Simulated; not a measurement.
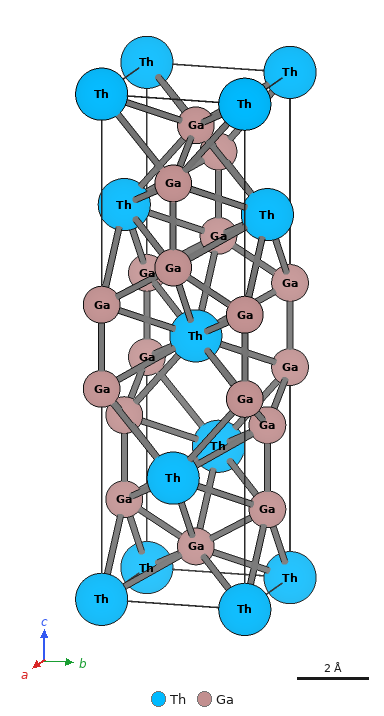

Drawn in the ball-and-stick manner and seen slightly off an axis. The frame is the conventional unit cell; atoms at its boundary are shown with their periodic copies.

ThGa2, space group I4_1/amd (No. 141), a = 4.271 Å, b = 4.271 Å, c = 14.745 Å, α = 90.00°, β = 90.00°, γ = 90.00°. The model was built from a structure as deposited in the Crystallography Open Database. Earlier steps of the study may have refined or changed the cell and positions. A calculation with the program used it as input.

This one geometry was computed with an electronic-structure code (DFT, plane waves, PAW) at five levels of theory: PBEsol, PBE, PBE with spin-orbit coupling, r2SCAN and LDA.

### Which level gives the highest pressure at this volume, and what does that say about its equilibrium volume?

Highest: PBE (0.0 GPa) and PBE with spin-orbit coupling (-0.2 GPa), which points to the largest equilibrium volume. Lowest, with the smallest volume: LDA (-6.1 GPa). Levels within 0.5 GPa of each other can't be told apart.

### How does the band gap change with the level of theory?

All levels give a metal.

### Collect the results in a table.

| level | cutoff (eV) | k-mesh of the run's cell | gap (eV) | pressure (GPa) |
| --- | --- | --- | --- | --- |
| PBEsol | 420 | 10×10×10 | metal | -3.7 |
| PBE | 420 | 10×10×10 | metal | 0.0 |
| PBE with spin-orbit coupling | 420 | 10×10×10 | metal | -0.2 |
| r2SCAN | 500 | 10×10×10 | metal | -1.1 |
| LDA | 420 | 10×10×10 | metal | -6.1 |

Gaps are taken on the k-mesh, the band path or extra points of each run.

Wall times with 6 atoms in the input: PBEsol single point, 14 s; LDA single point, 14 s; r2SCAN single point, 37 s; PBE single point, 82 s; PBE single point with spin-orbit coupling, 2.6 min. They ran on 4 threads of Arm Neoverse V1. Launch command: `dft run input.yaml --threads 4 --pin off --max-ram 8192MiB --backend cpu --events-out ev --progress --plain --runs-dir out`. This isn't a like-for-like benchmark. The hosts were shared, and the program was a development build.
